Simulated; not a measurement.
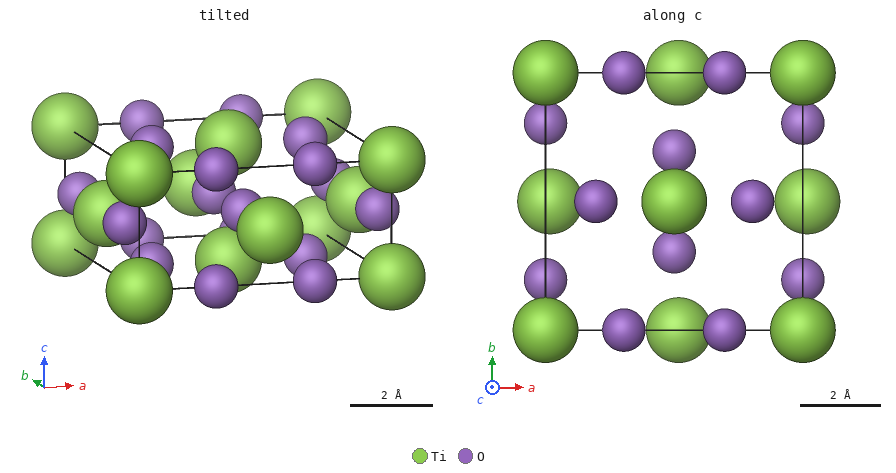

View slightly off an axis and along the c axis, drawn as a spheres-only model. The lines enclose the conventional unit cell; boundary atoms appear with their images.

TiO₂, space group Cm (No. 8), a = 6.49 Å, b = 6.49 Å, c = 2.94 Å, α = 90.00°, β = 90.00°, γ = 90.00°.

Electronic-structure method: DFT PBEsol, scalar-relativistic, plane waves, PAW. Parameters: plane waves up to 420 eV, k-points about 0.23 Å⁻¹ apart, Gaussian smearing of 0.05 eV, no spin polarisation.

### What does the calculation say: metal or gapped?

A semiconductor at this level, with a gap of 1.78 eV on the k-mesh (the true edges may lie between mesh points, so the gap can be somewhat smaller).

### Under what pressure is the structure?

The computed pressure is 2.1 GPa (compressed: it would expand). The stress isn't hydrostatic: its largest component is 4.5 GPa in size.

The cell started as a structure as deposited in the Crystallography Open Database. The cell was then strained or its atoms displaced on purpose. It was the input of a calculation with the program.

At this level of theory the cell isn't at rest (force components up to 2.0 eV/Å), so its distances can differ from those at equilibrium, the more so the softer the solid.

Time and hardware: the PBEsol single point behind this (6 atoms in its input) needed 14 s on one thread of Intel Xeon Platinum 8488C (Sapphire Rapids), with a peak memory of 0.47 GiB. The command was `dft run input.yaml --threads 1 --pin off --max-ram 2560MiB --backend cpu --events-out ev --progress --plain --runs-dir out`. The host was shared, so the time is rough. The program was a development build.
